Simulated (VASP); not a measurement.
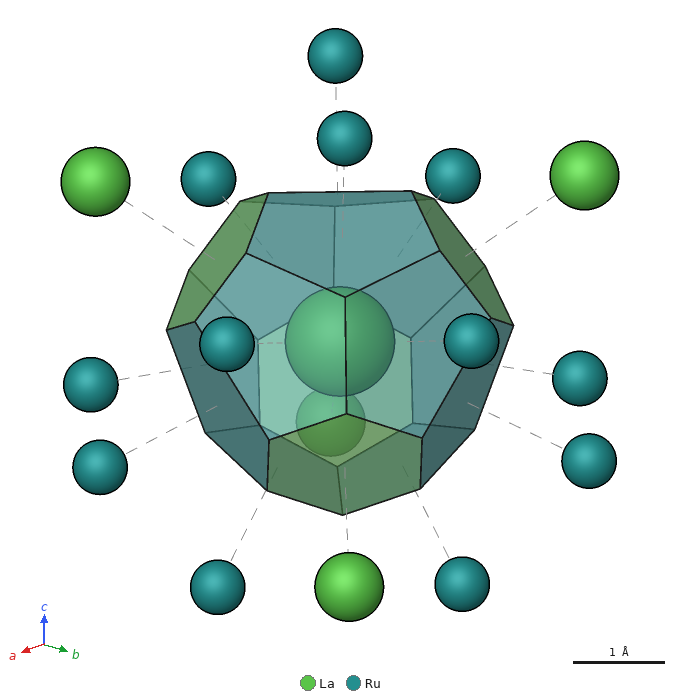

Voronoi cell (the region closer to this atom than to any other), computed from the atomic positions without radii. Central atom: La (8a) in LaRu2; faces take the colour of the neighbour behind them. Origin: the end point of a relaxation with VASP 6.6.1, VASP Kohn-Sham DFT of a periodic cell, PBE with rVV10, VASP PAW PBE potentials, recommended.

LaRu2, space group Fd-3m:1 (No. 227), a = 7.680 Å, b = 7.680 Å, c = 7.680 Å, α = 90.00°, β = 90.00°, γ = 90.00°

```json
{"site": "La", "Wyckoff": "8a", "x": "0.2500", "y": "0.2500", "z": "0.2500"}
{"site": "Ru", "Wyckoff": "16d", "x": "0.3750", "y": "0.6250", "z": "0.3750"}
```

Give the Voronoi index ⟨n3,n4,n5,n6,…⟩ (numbers of faces with 3, 4, 5, 6 … edges).

16 faces, index ⟨0,0,12,4⟩: the cell of a Frank–Kasper Z16 (Friauf) site.

Tabulate the neighbours by distance and solid angle.

| neighbour | faces | distance (Å) | solid angle (% of sphere) |
| --- | --- | --- | --- |
| Ru | 12 | 3.18 | 76.3 |
| La | 4 | 3.33 | 23.7 |

The VASP run behind this (6 atoms in its input) took 21 min of wall time on one MPI rank of AMD EPYC 9R45 (Zen 5). Launch command: `mpirun -np 1 vasp_std > vasp.out`. The host was shared, so the time is rough.
